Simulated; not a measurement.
**HfBe₂: densities and their changes**

Space group P6/mmm. The cell comes from a database of computed structures, not from a measurement.

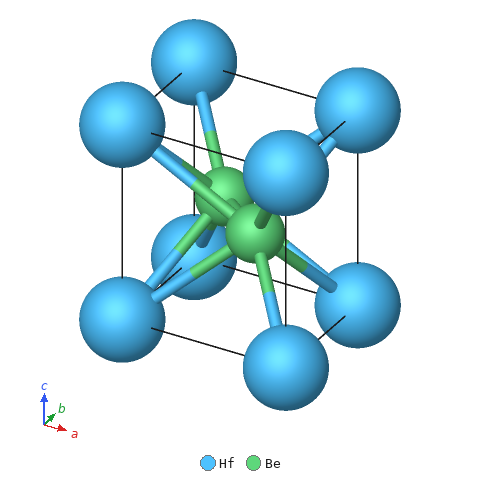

The conventional cell.

Input

```
crystal:
  lattice:
    - [3.7795013321, 0.0, 0.0]
    - [-1.8897506661, 3.2731441672, 0.0]
    - [0.0, 0.0, 3.1699582]
  atoms:
    - { symbol: Hf, position: [0.0, 0.0, 0.0] }
    - { symbol: Be, position: [0.33333333, 0.66666667, 0.5] }
    - { symbol: Be, position: [0.66666667, 0.33333333, 0.5] }
basis:
  ecutwfc: 420
  fft_grid_basis: typed
kpoints:
  mp_grid: { grid: [12, 12, 10] }
hamiltonian:
  xc: pbe
  pseudopotentials: { kind: paw }
scf:
  occupations: { method: gaussian, width: 0.05 }
output:
  forces: true
  stress: true
  eigenvalues: true
  bader: true
  write_density: true
  volumetric_format: npy
  elf: true
```

Run with:

```sh
dft run input.yaml --threads 1 --pin off --max-ram 2560MiB --backend cpu --events-out ev --progress --plain --runs-dir out
```

The picture shows the conventional cell (a = 3.78 Å, b = 3.78 Å, c = 3.17 Å, α = 90.00°, β = 90.00°, γ = 120.00°).

Method: DFT PBE, scalar-relativistic, plane waves, PAW.

Core electrons are frozen (PAW), so the maps are meaningful between the atoms, not at the nuclei.

### 1. Bonding charge

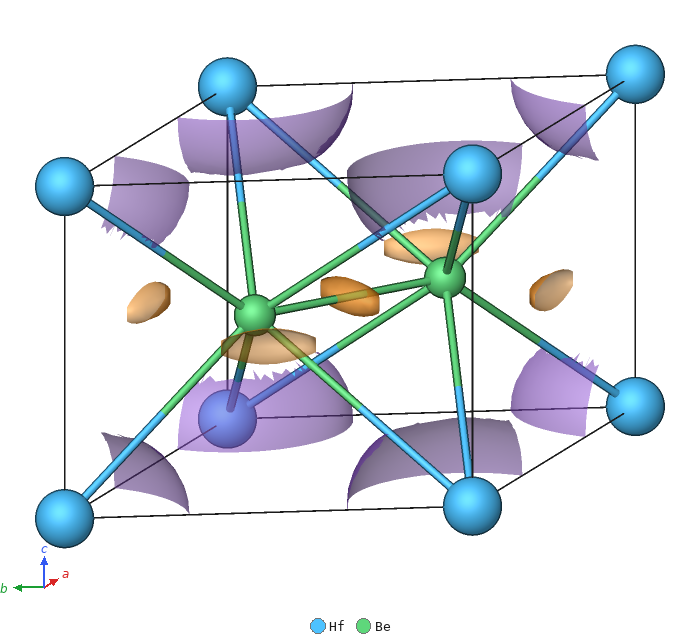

Bonding charge density, ρ(crystal) − Σ ρ(neutral atoms): orange surfaces at +0.05 and purple ones at −0.05 e/Å³, in the conventional cell seen at an oblique angle (the regions close to the nuclei are left out). Cores are masked to 1.0 Å (Hf) and 0.7 Å (Be).

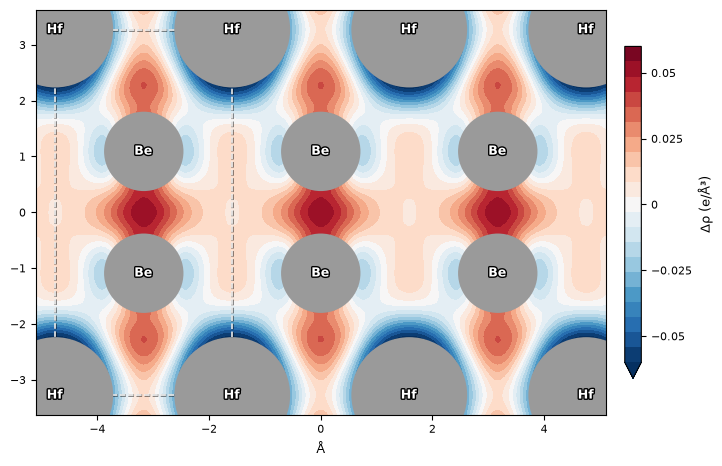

The same field as a map on the (110) plane of the conventional cell, with grey discs over the atomic cores.

Read the map: where is density gained and where lost?

Be–Be (2.18 Å): Δρ is +0.05 e/Å³ at the midpoint. Be–Hf (2.70 Å): Δρ is −0.014 e/Å³ at the midpoint. Hf–Hf (3.17 Å): Δρ is +0.010 e/Å³ at the midpoint. Over the whole cell, outside the masked cores, the largest gain, 0.05 e/Å³, lies 1.1 Å from a beryllium nucleus, and the largest loss lies at the edge of the masked core of Hf. The rearranged charge, half the integral of |Δρ|, is about 0.15 e an atom. Bader charges: Hf +1.18 and Be −0.59 e. Among metals such charges hang on how the charge between the atoms is shared out.

### 2. One group of states

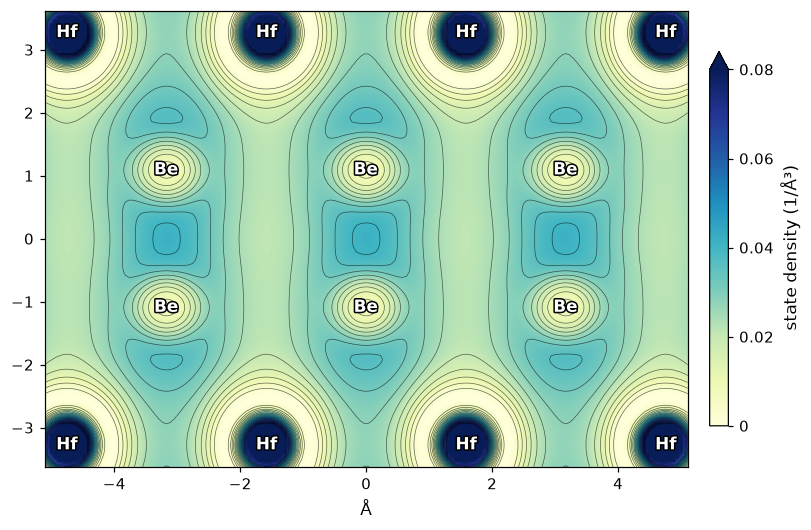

Density of the Kohn–Sham states from −8.1 to −5.4 eV about the Fermi level (the lower third of the occupied valence band), scaled to one electron a cell: a map on the (110) plane of the conventional cell.

Which atoms and orbitals make up these states?

Löwdin projections on the PAW files' atomic orbitals give Be 2s (50 %) and Hf 6s (45 %). In space (atomic cells sized by Bader volumes) the density divides as Be about 65 % and Hf about 35 %.

### 3. Change of volume

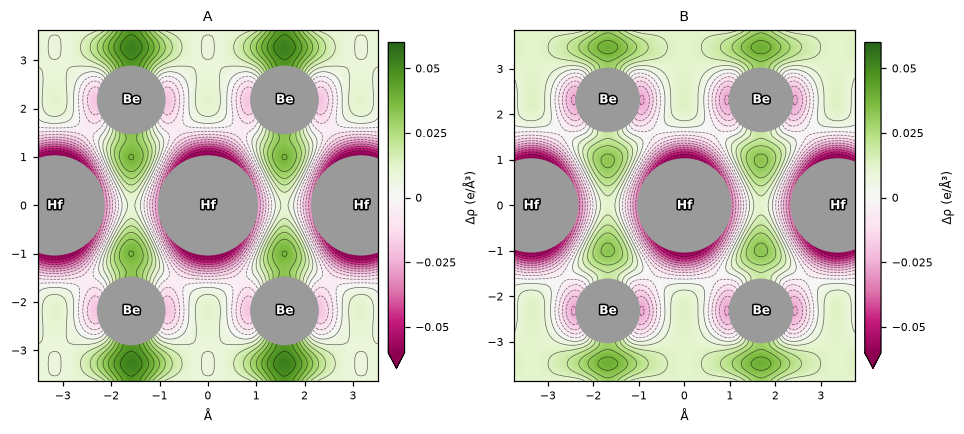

HfBe₂: deformation density on the (110) plane of the conventional cell at two volumes, with the same fractional coordinates and one colour scale. Grey discs cover the cores.

Which panel is the larger cell, by how much, and what changes?

B is the larger cell: B has 120 % of the volume of A. From A to B, Be–Be goes from 2.18 to 2.32 Å, and Δρ at its midpoint from +0.05 to +0.04 e/Å³. From A to B, Be–Hf goes from 2.70 to 2.87 Å, and Δρ at its midpoint from −0.014 to −0.006 e/Å³. The pressure is 1 GPa in A and −16 GPa in B. The rearranged charge is 0.15 e an atom in A and 0.15 e in B.

### 4. Putting it together

The two pressures give a mean stiffness −ΔP/Δln V of about 92 GPa over this range, with the atoms held at their fractional positions.

Timing: 3 timed runs behind this (inputs of 3 atoms) took 8.1 to 45 s of wall time each, on one thread of Arm Neoverse N1. The hosts were shared, so the times are rough. The program was a development build.
